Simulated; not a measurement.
```xyz
16
Lattice="5.7507 0.0000 0.0000 0.0000 5.7507 0.0000 0.0000 0.0000 5.7507" Properties=species:S:1:pos:R:3 pbc="T T T"
Bi    0.0000    0.0000    0.0000
Bi    2.8754    2.8754    0.0000
Bi    2.8754    0.0000    2.8754
Bi    0.0000    2.8754    2.8754
F     2.8754    0.0000    0.0000
F     0.0000    2.8754    0.0000
F     0.0000    0.0000    2.8754
F     2.8754    2.8754    2.8754
F     1.4377    1.4377    1.4377
F     4.3131    4.3131    1.4377
F     4.3131    1.4377    4.3131
F     1.4377    4.3131    4.3131
F     4.3131    1.4377    1.4377
F     1.4377    4.3131    1.4377
F     1.4377    1.4377    4.3131
F     4.3131    4.3131    4.3131
```

Space group Fm-3m; computed pressure about −4 GPa in this cell.

Method: DFT PBEsol, scalar-relativistic, plane waves, PAW.

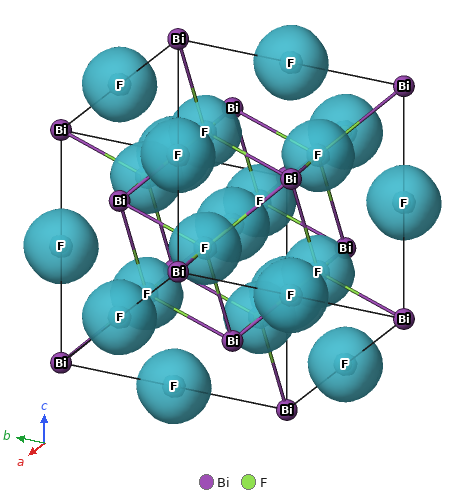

BiF3. Isosurface of the electron localisation function at 0.65 (cyan), seen at an oblique angle. Core shells and regions of very low density are left out. Sticks mark near contacts.

Core electrons are frozen (PAW), and the valence fields are smoothed inside the atomic spheres.

Q: Describe the localisation domains.

A: The surface consists of twelve regions wrapped around F (the valence shell of each), counted in one cell of 16 atoms. Regions shared between cells count once.

Values along some short contacts:
Bi–F (2.49 Å): the ELF is about 0.15 at the midpoint; no localised pair shows between them.

The PBEsol single point behind this (4 atoms in its input) needed 72 s of wall time on one thread of Intel Xeon at 2.5 GHz (Skylake/Cascade Lake), with a peak memory of 0.36 GiB. Command: `dft run input.yaml --threads 1 --pin off --max-ram 2560MiB --backend cpu --events-out ev --progress --plain --runs-dir out`. The host was shared, and the program was a development build.
